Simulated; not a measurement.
# Calculations on TiSi31C32

**1. Relaxation**

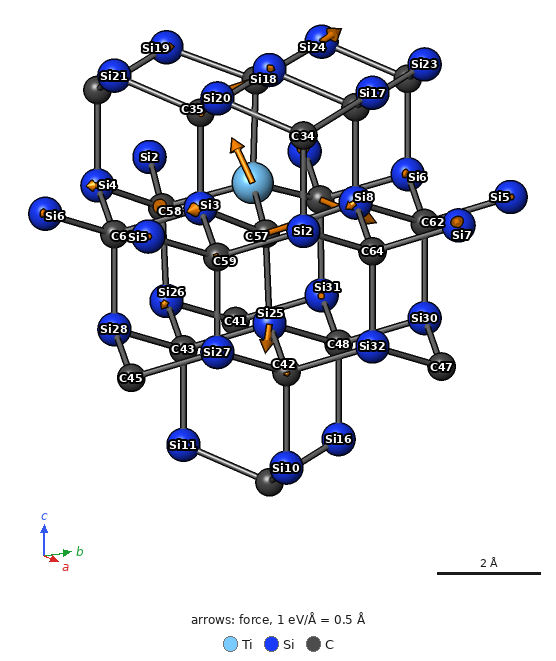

Starting geometry of a defect cell of composition TiSi31C32 with the computed forces as orange arrows. A ball-and-stick model of the atoms within 5.0 Å of the atom that moves most (axes of the cell of the calculation), seen slightly off an axis.

Case: Ti on a Si site (b), charge +0, atoms relaxed at the host's cell.

Theory: DFT PBE, scalar-relativistic, plane waves, PAW. Set-up: plane-wave cutoff 420 eV; k-point mesh 2 × 2 × 2; occupations gaussian; smearing width 0.01 eV; mesh shifted by (0.5, 0.5, 0.5); collinear spin; atoms relaxed in a fixed cell; force threshold 0.025 eV/Å; at most 45 steps.

Q: What follows when this structure is relaxed?

A: It isn't relaxed: the largest force vector, on a C atom, is 2.62 eV/Å. The final displacements follow the starting forces only in part (cosine between the two patterns 0.84). After 3 accepted moves (4 points after the start) the energy has fallen by 0.490 eV per cell of the calculation. The largest force component goes from 2.3 to 0.0077 eV/Å. 1 step only repeated the SCF at the same geometry. The largest move is that of a C atom, 0.12 Å along [2 2 1]. Largest moves by element: C 0.12 Å, Ti 0.07 Å, Si 0.02 Å. The lattice vectors keep their values. Near-neighbour distances that change, for instance: C–Si 1.977 → 1.872 Å, C–Ti 1.914 → 2.006 Å, C–Si 1.795 → 1.879 Å, C–Si 1.938 → 1.872 Å. Bond angles that change, for instance: Ti–C–Si 112.9° → 106.2°, C–Ti–C 114.4° → 109.1°, C–Ti–C 104.7° → 109.5°. The program noted that the starting moments weren't kept. The run took 2.7 min on 8 threads of Arm Neoverse V2 (shared host), peak memory 4.7 GiB.

Limits of the set-up: the periodic images lie only 8.2 Å apart, so the values are limited by the cell's size.

**2. Relaxation**

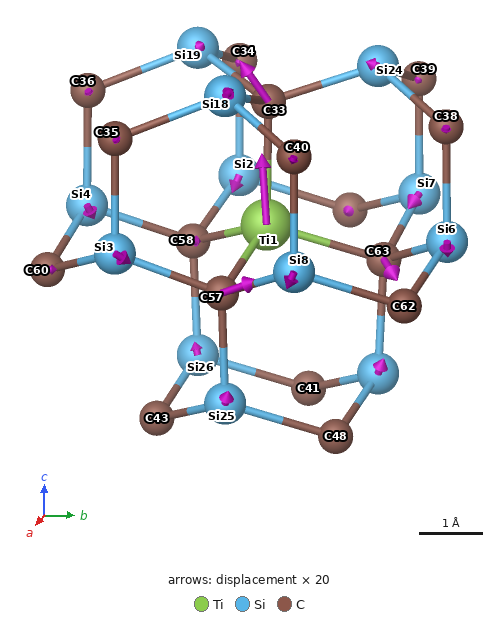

This is a relaxation of a defect cell of composition TiSi31C32 (cell charge −1). The starting structure is drawn; purple arrows show the displacements, 20 times their true length.

Style: ball-and-stick. Shown: the atoms within 4.2 Å of the atom that moves most (axes of the cell of the calculation), slightly off an axis.

Case: Ti on a Si site (b), charge -1, atoms relaxed at the host's cell.

Theory: DFT PBE, scalar-relativistic, plane waves, PAW. Set-up: plane-wave cutoff 420 eV; k-point mesh 2 × 2 × 2; occupations gaussian; smearing width 0.01 eV; mesh shifted by (0.5, 0.5, 0.5); collinear spin; atoms relaxed in a fixed cell; force threshold 0.025 eV/Å; at most 45 steps.

Atoms of which element are displaced furthest, and by how much?

Titanium: up to 0.058 Å, against 0.041 Å for carbon.

Describe the change and its energy.

Over 3 geometry steps the energy falls by 86.3 meV per cell of the calculation. The largest force component goes from 0.7 to 0.016 eV/Å. The atom that moves furthest is the Ti atom (0.058 Å roughly along [−1 0 2]). Largest moves by element: Ti 0.058 Å, C 0.041 Å, Si 0.018 Å. The lattice vectors keep their values. Among the contacts that change: C–Si 1.897 → 1.855 Å, C–Ti 2.011 → 2.041 Å, C–Ti 2.043 → 2.022 Å, C–Si 1.873 → 1.856 Å. Bond angles that change, for instance: C–Ti–C 110.5° → 107.0°, Ti–C–Si 107.2° → 104.6°, C–Ti–C 108.1° → 110.4°.

Limits of the set-up: the periodic images lie only 8.2 Å apart, so the values are limited by the cell's size; the cell is charged, on a uniform background, and energies carry no finite-size correction.

**3. Defect**

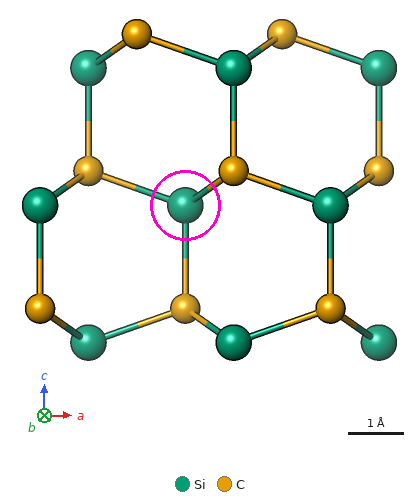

Perfect SiC. A ball-and-stick model of the atoms within 4.6 Å of one point, in a slice 5.0 Å thick across the line of sight, seen along the b axis.

Level of theory: DFT PBE, scalar-relativistic, plane waves, PAW. Settings: plane-wave cutoff 420 eV; k-point mesh 2 × 2 × 2; occupations gaussian; smearing width 0.01 eV; mesh shifted by (0.5, 0.5, 0.5); collinear spin. The cell is small and the k-mesh coarse, so the numbers are rough. The axes drawn are those of the host's conventional cell.

A silicon atom is replaced by titanium at the ringed place, in charge state 0. The supercell has 64 sites, and the atoms are relaxed at the host's cell.

### How do the neighbours respond?

In the host the Si atom has 4 C at 1.90 Å; the Ti atom ends with 4 C at 2.00 to 2.01 Å. Of the host's atoms, a carbon atom moves furthest from its site, by 0.11 Å. The cell ends without a net magnetic moment.

The relaxed defect, seen from the same direction:

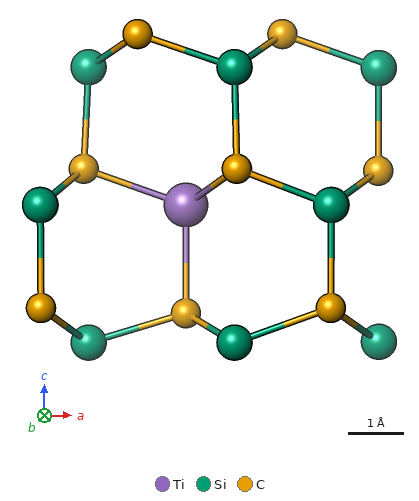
